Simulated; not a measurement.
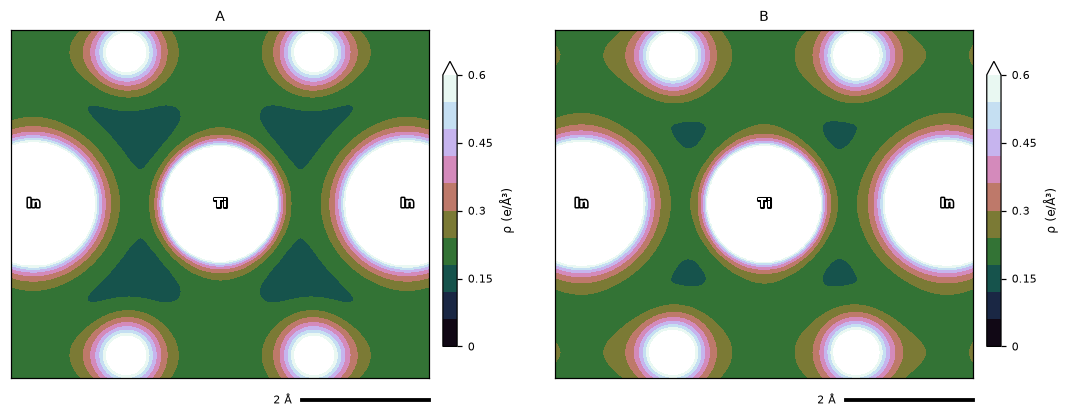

Ti$_{3}$In. The valence charge density (pseudo) of two cells that differ in size, on the (100) plane of each (indices in the axes of the calculation cell), at one length scale and on one colour scale; one has 16.6 and the other 17.6 Å³ an atom.

Space group P6₃/mmc; a structure taken from a database or generated by program, which may or may not match a known phase; computed without spin polarisation.

Computed with an electronic-structure code, DFT PBE, scalar-relativistic, plane waves, PAW.

In a PAW calculation such maps are meaningful between the atoms, not at the nuclei.

The larger cell:

```
CELL_PARAMETERS angstrom
5.85869 0.00000 0.00000
-2.92935 5.07377 0.00000
0.00000 0.00000 4.74877
ATOMIC_POSITIONS crystal
Ti 0.16469 0.32937 0.25000
Ti 0.67063 0.83531 0.25000
Ti 0.16469 0.83531 0.25000
Ti 0.83531 0.67063 0.75000
Ti 0.32937 0.16469 0.75000
Ti 0.83531 0.16469 0.75000
In 0.33333 0.66667 0.75000
In 0.66667 0.33333 0.25000
```

The smaller cell: a = 5.731 Å, b = 5.731 Å, c = 4.656 Å, α = 90.00°, β = 90.00°, γ = 120.00°.

Which panel shows the smaller cell, and what does the compression change?

Panel B is the smaller cell, by 6 % in volume. From the larger cell to the smaller, the shortest Ti–In contact goes from 2.93 to 2.87 Å, and the density at its midpoint from 0.21 to 0.23 e/Å³; the pressure goes from 3.5 to 12 GPa.

Timing: of two timed runs behind this (PBE fixed-volume relaxation; inputs of 8 atoms), the shorter took 40 s of wall time and the longer 2.7 min, on one thread of Arm Neoverse V2 or Intel Xeon at 2.5 GHz (Skylake/Cascade Lake). Launch command: `dft run input.yaml --threads 1 --pin off --max-ram 2560MiB --backend cpu --events-out ev --progress --plain --runs-dir out`. The hosts were shared, so the times are rough. The program was a development build.
